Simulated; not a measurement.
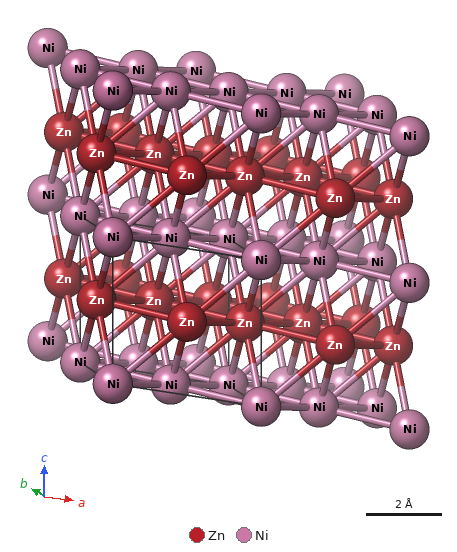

Reference structure: solid ZnNi (set up in C2/m) in its unrelaxed database cell. The picture is a ball-and-stick view of the conventional cell (2 times the calculation's cell), repeated 2 × 2 × 2 with one cell outlined, seen slightly off an axis. Lengths and directions refer to the drawn axes.

Level of theory: DFT r2SCAN, scalar-relativistic, plane waves, PAW. Set-up: plane-wave cutoff 500 eV; k-point mesh 18 × 18 × 10; occupations gaussian; smearing width 0.1 eV; no spin polarisation.

Change: The cell is strained by +0.3 % along b, −1.3 % along [1 0 3], −3.6 % roughly along [3 0 −1] (volume −4.7 %), the atoms keeping their fractional coordinates. No relaxation follows.

The input:
```yaml
crystal:
  lattice:
    - [2.0649152561, -1.4575147111, 0.0082873283]
    - [2.0649152561, 1.4575147111, 0.0082873283]
    - [-0.7979196589, 0.0, 3.8865972712]
  atoms:
    - { symbol: Zn, position: [0.5, 0.5, 0.5] }
    - { symbol: Ni, position: [0.0, 0.0, 0.0] }
basis:
  ecutwfc: 500
kpoints:
  mp_grid: { grid: [18, 18, 10] }
hamiltonian:
  xc: r2scan
scf:
  occupations: { method: gaussian, width: 0.1 }
output:
  forces: true
  stress: true
  eigenvalues: true
  populations: true
```

Launched with:
```bash
dft run input.yaml --threads 1 --pin off --max-ram 2560MiB --backend cpu --events-out ev --progress --plain --runs-dir out
```

### What is the effect?

Among the bonded contacts that change: Ni–Ni 2.588 → 2.528 Å, Zn–Zn 2.588 → 2.528 Å, Ni–Zn 2.617 → 2.566 Å, Ni–Zn 2.486 → 2.462 Å. The space group stays C2/m (No. 12). The energy falls by 10.4 meV per atom. Pressure: −6.2 GPa before, 0.8 GPa after. The principal stresses (compression positive) are 3.2 GPa along [2 0 1], 0.7 GPa along b, −1.5 GPa along [1 0 −3]. All forces vanish by symmetry.

Drawn alike, the variant:

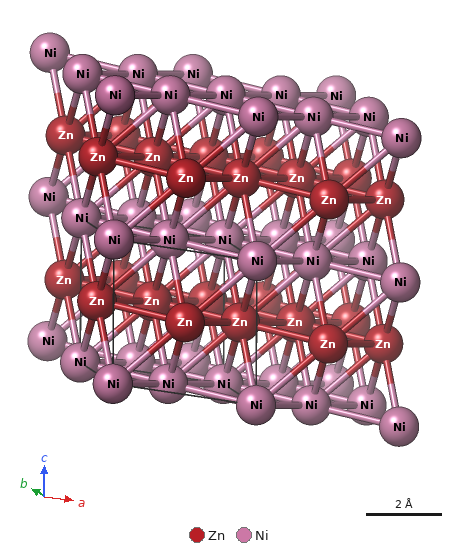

Of two timed runs behind this (r2SCAN single point; inputs of 2 atoms), the shorter took 60 s of wall time and the longer 70 s, on one thread of Arm Neoverse V2. The hosts were shared, and the program was a development build.
